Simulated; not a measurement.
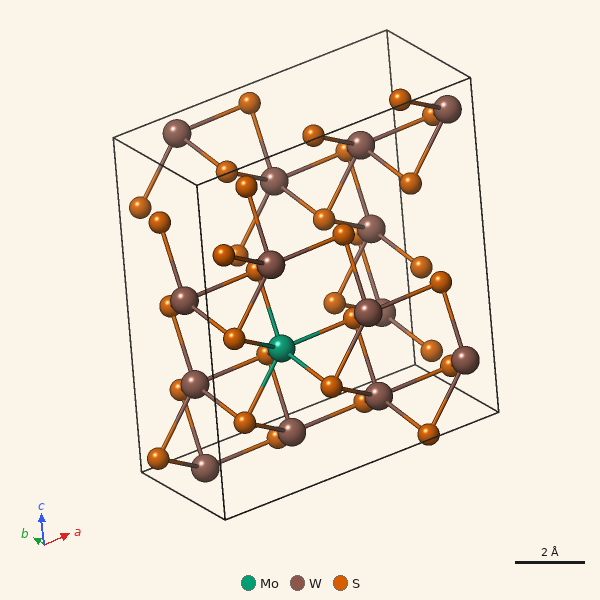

Drawn in the ball-and-stick manner and seen slightly off an axis. Lines trace the edges of the supercell. The host is WS2, in a cell of 39 sites, and the cell is neutral.

> Which defect is modelled here, and what are its neighbours?

Molybdenum on a tungsten site (a substitutional impurity). It is bonded to six S in a trigonal prismatic arrangement at about 2.4 Å. Some metal-metal contacts may not be counted.

Electronic-structure method: DFT PBE, scalar-relativistic, plane waves, PAW. Parameters: wavefunction cutoff 420 eV, the zone sampled with 2×2×2 points, Gaussian smearing of 0.01 eV, collinear spins.

> Does the defect leave unpaired spin?

No net moment in this solution.

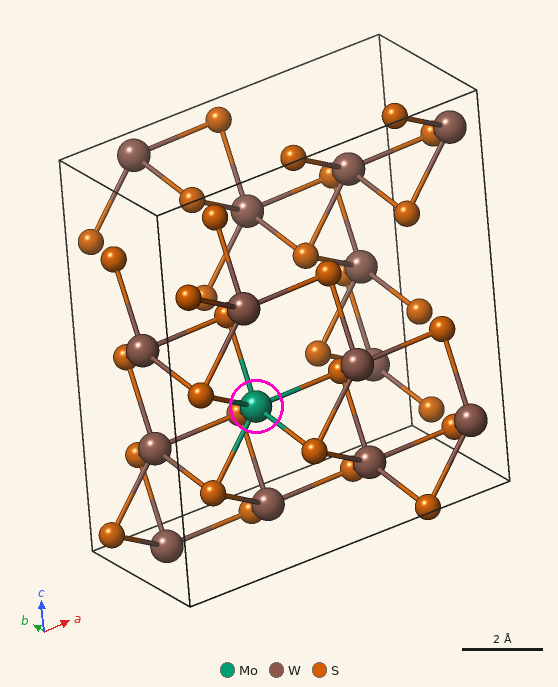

The same cell with a ring at the defect's site.

The atoms were relaxed in the host's cell with DFT PBE, scalar-relativistic, plane waves, PAW.

Timing: the PBE relaxation behind this (39 atoms in its input) took 3.1 min on 4 threads of virtual AMD Turin (Zen 5), with a peak memory of 3.8 GiB. The machine was shared, and the program was a development build.
